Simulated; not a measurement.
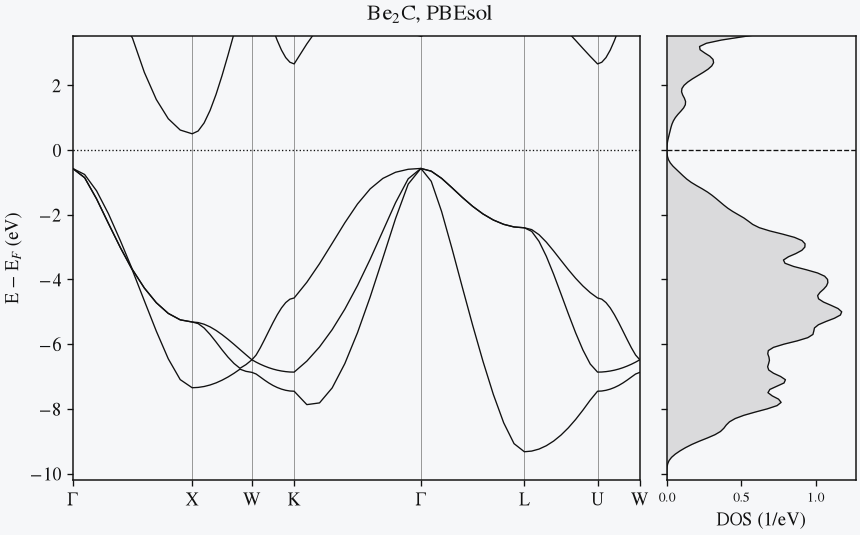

What does this figure show?

Band structure and density of states of antifluorite-type Be2C, space group Fm-3m, 3 atoms in the primitive cell (cubic a = 4.330 Å). Method: PBEsol, all-electron LAPW, no spin polarisation, no spin-orbit coupling, 11×11×11 k mesh, Fermi-Dirac smearing of 0.05 eV. Energies are counted from the Fermi level. The path runs straight from each named point to the next. The DOS curve is built from the levels of the k mesh with Gaussians 0.55 eV wide, which also blur the band edges; ripples of that width can come from the mesh.

A semiconductor. The gap along this path is 1.07 eV and indirect, from the valence-band top at Γ to the conduction-band bottom at X; the smallest direct gap is 4.09 eV, at Γ. Three bands meet at the valence-band top at Γ: it is triply degenerate (spin aside). The direct gaps are 5.82 eV at X, 7.24 eV at K and 7.24 eV at U.

LDA, GGA and most meta-GGA functionals understate gaps.

Run time: the PBEsol band structure behind this (3 atoms in its input) took 2.7 s of wall time on 2 threads of Arm Neoverse V2, with a peak memory of 0.24 GiB. The host was shared, and the program was a development build.
